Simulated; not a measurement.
**A Fermi-surface study of MoW in space group Cmmm**

Input file:

```yaml
crystal:
  lattice:
    - [1.5792827, -2.23429939, 0.0]
    - [1.5792827, 2.23429939, 0.0]
    - [0.0, 0.0, 4.48659404]
  atoms:
    - { symbol: Mo, position: [0.0, 0.0, 0.0] }
    - { symbol: W, position: [0.5, 0.5, 0.5] }
basis:
  ecutwfc: 420
kpoints:
  mp_grid: { grid: [16, 16, 10] }
hamiltonian:
  xc: pbesol
scf:
  occupations: { method: gaussian, width: 0.05 }
output:
  forces: true
  eigenvalues: true
  eigenstates:
    nscf_kmesh: { grid: [18, 18, 12] }
    top_band: c12
    de_dk: true
    localisation: true
  stress: true
checkpoint:
  write: ck
  compress: false
  write_wavefunctions: false
  write_every: 100000
magnetization:
  noncollinear: true
  spin_orbit: true
```

Launched as:

```sh
dft run input.yaml --threads 1 --pin off --max-ram 3072MiB --backend cpu --events-out ev --progress --plain --runs-dir out
```

Theory: DFT PBEsol, spin-orbit coupling, plane waves, PAW; levels and slopes on a k mesh at the converged density. Non-magnetic. With an inversion centre and no moment every band is doubly degenerate; a pair is shown and named once. The levels come from a k mesh of 18×18×12 points. The geometry was not relaxed (residual pressure −6 GPa). The cell comes from a database of computed structures, not from a measurement.

## 1. The sheets

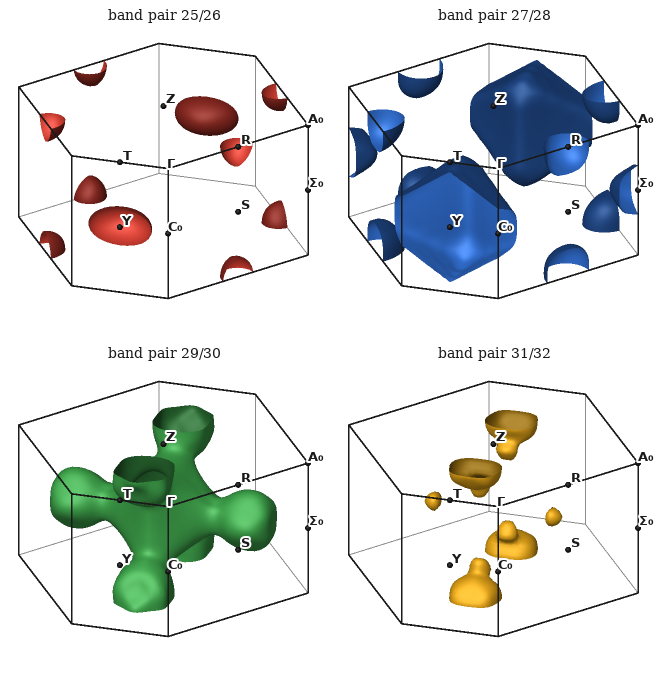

Computed Fermi surface of this crystal. Each panel holds one band. The brighter face of a sheet looks towards empty states.

> Describe the Fermi surface sheet by sheet.

Four doubly degenerate bands cross the Fermi level; this is a three-dimensional metal.

Band pair 25/26: one hole pocket centred at Y (0.83 % of the zone) and two hole pockets centred at R (each 0.41 % of the zone).
Band pair 27/28: one hole pocket centred at Y (11 % of the zone) and two hole pockets centred at R (each 1.4 % of the zone).
Band pair 29/30: one hole pocket centred at Γ (0.78 % of the zone) and one open electron tube parallel to Γ–Z.
Band pair 31/32: two electron pockets on the Z–T line (each 0.83 % of the zone) and two electron pockets on the Σ₀–Γ line, no more than about three mesh steps wide (each 0.05 % of the zone).
A pocket cut by a face of the zone is counted once with the part on the opposite face.

## 2. Speeds

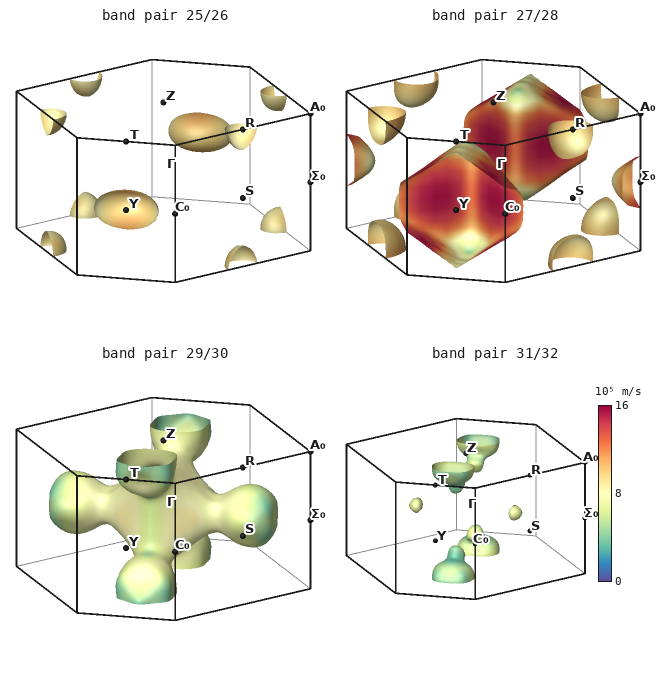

Fermi surface of this crystal, coloured by the Fermi speed.

> Give the range and mean of the Fermi speed for each band.

Band pair 25/26: 8.0 to 11 × 10⁵ m/s over most of the sheet, 9.2 × 10⁵ m/s on average over states. Band pair 27/28: 7.6 to 15 × 10⁵ m/s over most of the sheet, 11 × 10⁵ m/s on average over states. Band pair 29/30: 4.2 to 9.4 × 10⁵ m/s over most of the sheet, 6.8 × 10⁵ m/s on average over states. Band pair 31/32: 3.4 to 7.0 × 10⁵ m/s over most of the sheet, 5.3 × 10⁵ m/s on average over states.

> Which of these bands adds most to the density of states at the Fermi level?

Band pair 29/30, with 0.49 of 1.0 states/eV per cell.

## 3. Quantum oscillations

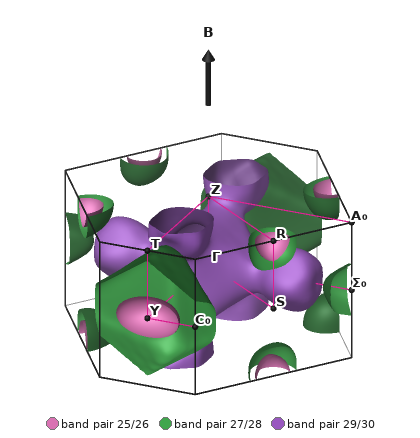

Bands of this crystal with a closed pocket at the Fermi level (other bands may have more); the arrow B points along [001]. Each colour is one band. The brighter face of a sheet looks towards empty states. Conventional cell: a = 3.16 Å, b = 4.47 Å, c = 4.49 Å, α = 90.00°, β = 90.00°, γ = 90.00°.

> Estimate the largest cross-section normal to [001], and the quantum-oscillation frequency for a field along [001], of the pocket of band pair 25/26 at Y, the pocket of band pair 27/28 at Y and the pocket of band pair 29/30 at Γ.

The hole pocket of band pair 25/26 at Y: about 0.25 Å⁻², so F = ħA/2πe ≈ 2.6 kT; it holds 0.017 holes per cell. The hole pocket of band pair 27/28 at Y: about 1.1 Å⁻², so F = ħA/2πe ≈ 11 kT; it holds 0.22 holes per cell. The hole pocket of band pair 29/30 at Γ: about 0.19 Å⁻², so F = ħA/2πe ≈ 2.0 kT; it holds 0.016 holes per cell.

## 4. Weight on the atoms

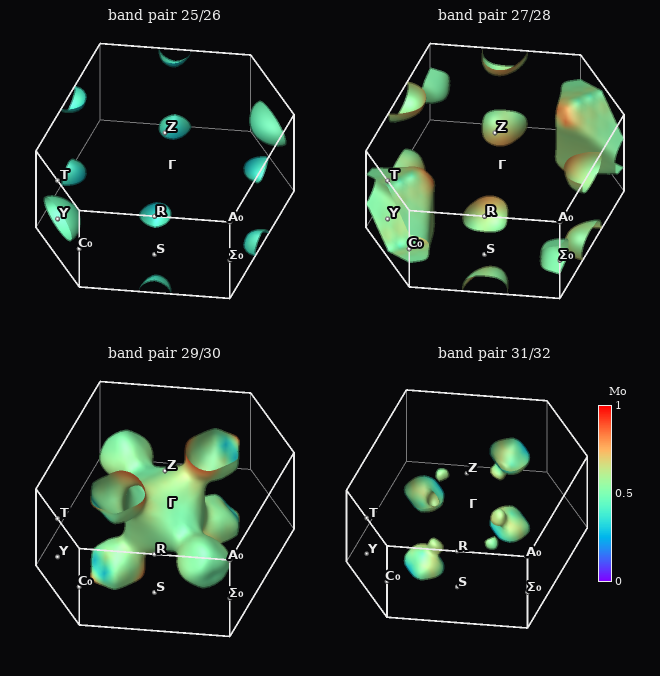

Fermi surface of this crystal, coloured by the weight of the states on Mo (Voronoi cells).

> On which elements do the states at the Fermi level lie?

Band pair 25/26: W (58 %) and Mo (42 %). Band pair 27/28: Mo (61 %) and W (39 %). Band pair 29/30: Mo (56 %) and W (44 %). Band pair 31/32: Mo (55 %) and W (45 %).

## 5. Cuts and bands

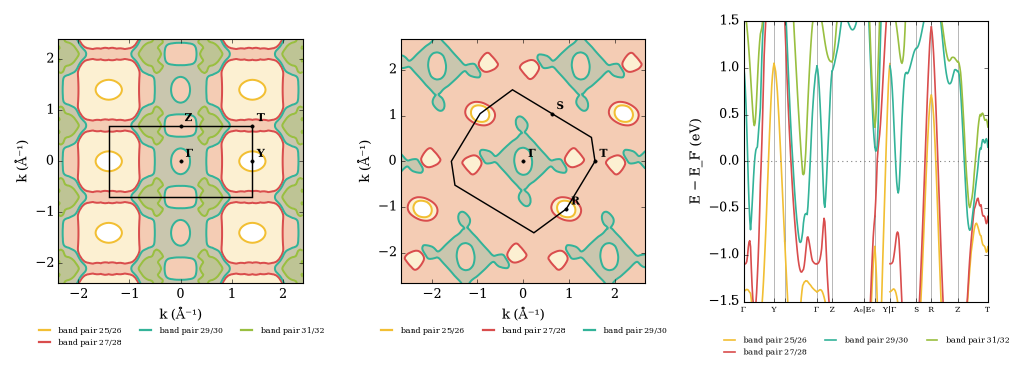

This crystal: cuts through the Fermi surface in the plane through Γ, Y and T and the plane through Γ, T and S, filled states shaded, and the bands that cross the Fermi level.

> For each band, read its level at the labelled points (eV from the Fermi level).

| band | Γ | Y | T | Z | S | R |
| --- | --- | --- | --- | --- | --- | --- |
| band pair 25/26 | −1.40 | +1.04 | −0.91 | below | below | +0.70 |
| band pair 27/28 | −1.10 | above | −0.59 | below | below | +1.44 |
| band pair 29/30 | +1.02 | above | +0.15 | +0.96 | +1.21 | above |
| band pair 31/32 | above | above | +0.37 | +1.07 | above | above |

Negative values are filled states; "above" and "below" lie outside the plotted window.

The mesh is coarse (steps of 0.14 Å⁻¹). Necks and pockets thinner than about two mesh steps aren't resolved, so separate pockets may in truth be joined.

Time for the whole run: 4.7 min on 1 thread of Arm Neoverse V1, on a shared host, peak memory 0.95 GiB.
